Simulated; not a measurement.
# BaZnF₄: what the fields show

```yaml
crystal:
  lattice:
    - [4.17350, 0.00000, 0.00000]
    - [0.00000, 14.56288, 0.00000]
    - [0.00000, 0.00000, 5.82387]
  atoms:
    - { symbol: Ba, position: [0.00000, 0.14894, 0.95642] }
    - { symbol: Ba, position: [0.50000, 0.64894, 0.95642] }
    - { symbol: Ba, position: [0.00000, 0.85106, 0.45642] }
    - { symbol: Ba, position: [0.50000, 0.35106, 0.45642] }
    - { symbol: Zn, position: [0.00000, 0.58647, 0.49944] }
    - { symbol: Zn, position: [0.50000, 0.08647, 0.49944] }
    - { symbol: Zn, position: [0.00000, 0.41353, 0.99944] }
    - { symbol: Zn, position: [0.50000, 0.91353, 0.99944] }
    - { symbol: F, position: [0.00000, 0.07782, 0.51685] }
    - { symbol: F, position: [0.50000, 0.57782, 0.51685] }
    - { symbol: F, position: [0.00000, 0.92218, 0.01685] }
    - { symbol: F, position: [0.50000, 0.42218, 0.01685] }
    - { symbol: F, position: [0.00000, 0.53127, 0.83208] }
    - { symbol: F, position: [0.50000, 0.03127, 0.83208] }
    - { symbol: F, position: [0.00000, 0.46873, 0.33208] }
    - { symbol: F, position: [0.50000, 0.96873, 0.33208] }
    - { symbol: F, position: [0.00000, 0.30062, 0.19732] }
    - { symbol: F, position: [0.50000, 0.80062, 0.19732] }
    - { symbol: F, position: [0.00000, 0.69938, 0.69732] }
    - { symbol: F, position: [0.50000, 0.19938, 0.69732] }
    - { symbol: F, position: [0.00000, 0.33340, 0.72637] }
    - { symbol: F, position: [0.50000, 0.83340, 0.72637] }
    - { symbol: F, position: [0.00000, 0.66660, 0.22637] }
    - { symbol: F, position: [0.50000, 0.16660, 0.22637] }
```

Space group Cmc2₁; a structure from a database of computed crystals, not necessarily the ambient phase; started from the database structure prototype, which need not be the ambient phase.

These are results of DFT, PBEsol, plane waves, PAW, not measurements.

In a PAW calculation such maps are meaningful between the atoms, not at the nuclei.

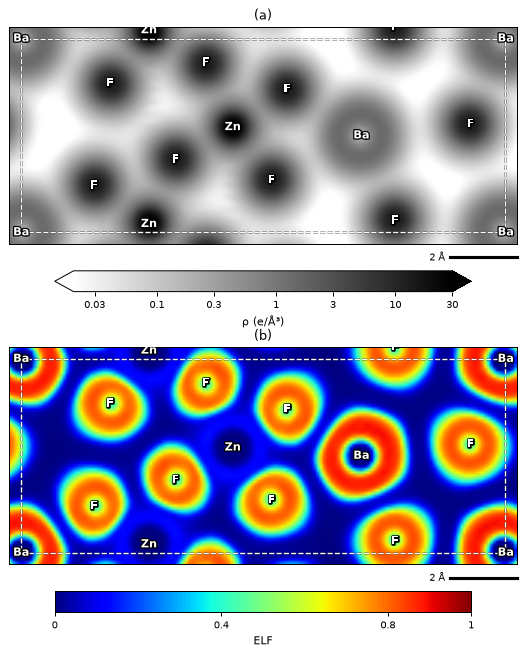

Figure 1. (a) valence electron density; (b) ELF on the (100) plane of the conventional cell.

**Read the bonding off the picture.**

The plane passes through Ba, Zn and F nuclei.
Zn–F (1.97 Å): ρ is about 0.53 e/Å³ halfway; the ELF peaks at about 0.80 in the valence shell of F, 0.6 Å from its nucleus, and is about 0.15 at the midpoint: no localised pair shows between them.
Ba–F (2.62 Å): ρ at the midpoint is about 0.27 e/Å³, with its minimum of 0.23 e/Å³ about 1.4 Å from Ba; the ELF is about 0.20 at the midpoint and 0.10 at its lowest between the atoms; an ionic contact with no shared pair.
Zn–F (2.10 Å): ρ is about 0.39 e/Å³ halfway; the ELF peaks at about 0.80 in the valence shell of F, 0.6 Å from its nucleus, and drops to about 0.10 between the two atoms; no localised pair shows between them.
Ba–F (2.76 Å): the density is about 0.2 e/Å³ at the midpoint, with its minimum of 0.17 e/Å³ about 1.5 Å from Ba; the ELF is about 0.15 at the midpoint (a closed-shell, largely ionic contact).
Ba–F (3.00 Å): the density is about 0.11 e/Å³ at the midpoint, with its minimum of 0.09 e/Å³ about 1.7 Å from Ba; the ELF is about 0.05 at the midpoint (a largely ionic contact).
Between the atoms the lowest density in this plane is 0.008 e/Å³.
The features right at Ba lie inside the PAW spheres, where the map follows smoothed inner orbitals and isn't to be read closely.

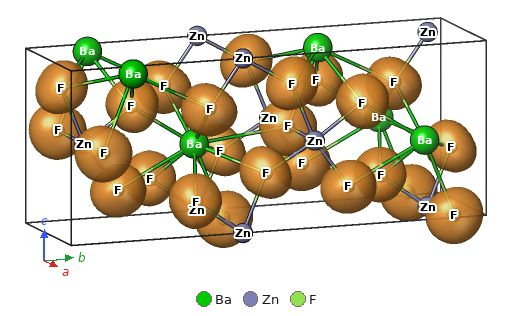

Figure 2. Isosurface of the ELF at 0.6 (orange), seen slightly off an axis. Core shells and regions of very low density are left out. Sticks mark near contacts.

**Describe the localisation domains.**

The ELF exceeds this value in 16 regions wrapped around F (the valence shell of each), counted in one cell of 24 atoms. Regions shared between cells count once.

**Does the calculation give a band gap?**

It is gapped, with a Kohn–Sham gap of 4.6 eV on the k-point mesh, an upper bound to the gap of this method.

Cost: the PBEsol relaxation behind this (12 atoms in its input) needed 26 s of wall time on one NVIDIA H100 GPU, with 2 threads of AMD EPYC 7R13 (Zen 3). The host was shared, and the program was a development build.
